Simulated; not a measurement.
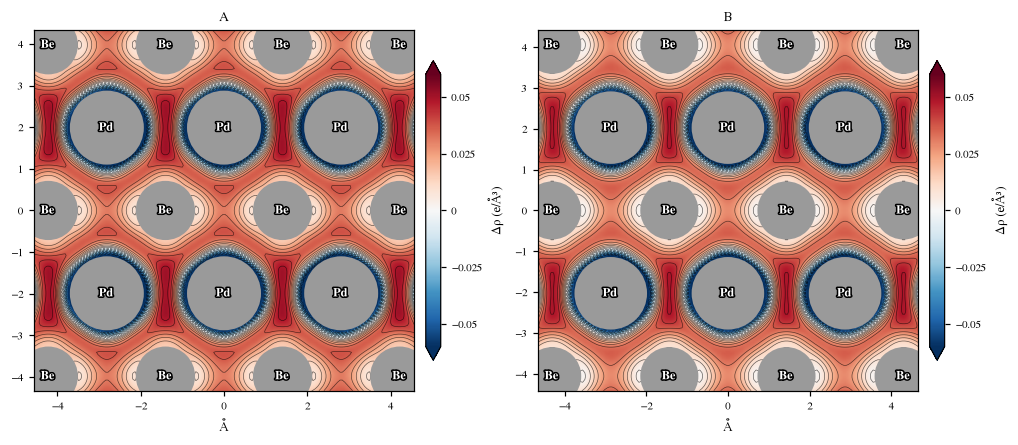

BePd: deformation density on the (11̄0) plane of the conventional cell at two volumes, with the same fractional coordinates and one colour scale. Grey discs cover the cores. Panel B has 106 % of the volume of panel A.

Space group Pm-3m.

Theory: DFT PBE, scalar-relativistic, plane waves, PAW.

Question: What changes between the database cell and the scaled one?

Answer: From A to B, Be–Pd goes from 2.44 to 2.48 Å, and Δρ at its midpoint stays at +0.03 e/Å³.
From A to B, Pd–Pd goes from 2.81 to 2.87 Å, and Δρ at its midpoint stays at +0.05 e/Å³.
The pressure is 3.2 GPa in A and −6.3 GPa in B.
The rearranged charge is 0.26 e an atom in A and 0.25 e in B.

Run times: 21 s (base cell) and 24 s (scaled cell), on 1 thread of Arm Neoverse N1, with other jobs on the host.
